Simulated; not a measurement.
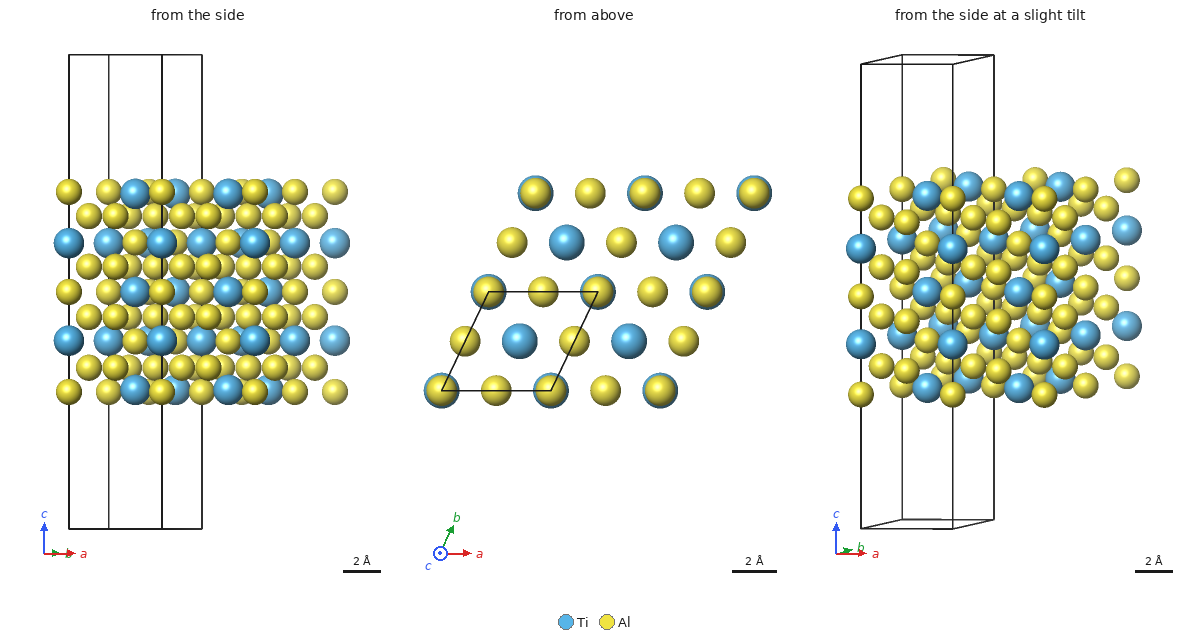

A spheres-only picture of a periodic slab, seen from the side, from above and from the side at a slight tilt. The surface normal points up in side views; the box is the simulation cell. 2×2 cells are drawn in the plane, with atoms at the edges repeated.

The cell holds 5 Ti, 13 Al. The slab was cut from bulk TiAl3 (I4/mmm).

With which atoms do the two faces end?

The top face ends in Al and Ti, the bottom face in Al and Ti. The two faces are alike.

Estimate the thickness.

About 11 Å from the lowest to the highest atom, with about 15 Å of vacuum to the next image.

What is the stacking of atomic planes, top to bottom?

Nine planes: TiAl / Al / TiAl / Al / TiAl / Al / TiAl / Al / TiAl.

Along which plane was the crystal cut?

(1 1 0).

The cell started as a structure based on an entry of the Materials Project, from which, or from its relaxed cell, a slab was cut. The atoms were relaxed in a fixed cell with the program, DFT r2SCAN, scalar-relativistic, plane waves, PAW.

Run time: the r2SCAN relaxation behind this (18 atoms in its input) took 16 min of wall time on 2 threads of Intel Xeon at 2.5 GHz (Skylake/Cascade Lake), with a peak memory of 2.7 GiB. The host was shared with other jobs. The program was a development build.
